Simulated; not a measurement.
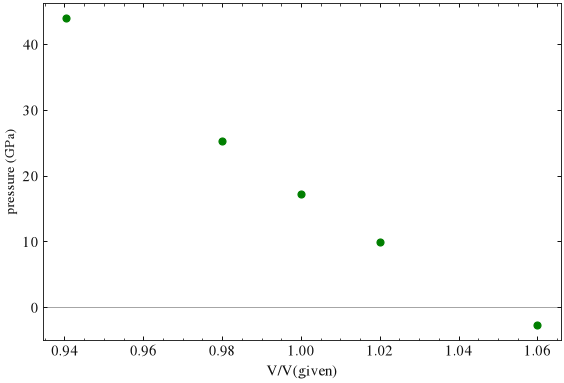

The plot gives the computed pressure against V/V(given) for NbN, space group P-6m2 (No. 187).

Cell as given: a = 2.940 Å, b = 2.940 Å, c = 2.790 Å, α = 90.00°, β = 90.00°, γ = 120.00°; 2 atoms.

Method: periodic Kohn-Sham DFT of a crystal at fixed atoms, scaled to the stated factor times the given cell; pressure positive in compression. Level: PBE.

method frozen-core PAW; relativity scalar; k mesh 16×16×15; occupations Fermi–Dirac; smearing width 0.05 eV; wave cutoff 420 eV; PAW set soft_2.

V(given) is 10.44 Å³/atom.

Tabulate the plotted points.

| V/V(given) | pressure (GPa) |
| --- | --- |
| 0.941 | 43.9 |
| 0.980 | 25.3 |
| 1.000 | 17.2 |
| 1.020 | 9.9 |
| 1.060 | −2.7 |

Limits of the calculation: field gradient without spin-orbit coupling on heavy atoms; no gap: field gradients move with the k mesh; the atomic fractions, and in a volume scan the shape, are frozen while scaling, which makes layered, chain and framework solids too stiff.

Timing: 5 timed runs behind this (inputs of 2 atoms) needed 7.7 to 28 s of wall time each (median 8.1 s), on one thread (processor not recorded). The program was a development build.
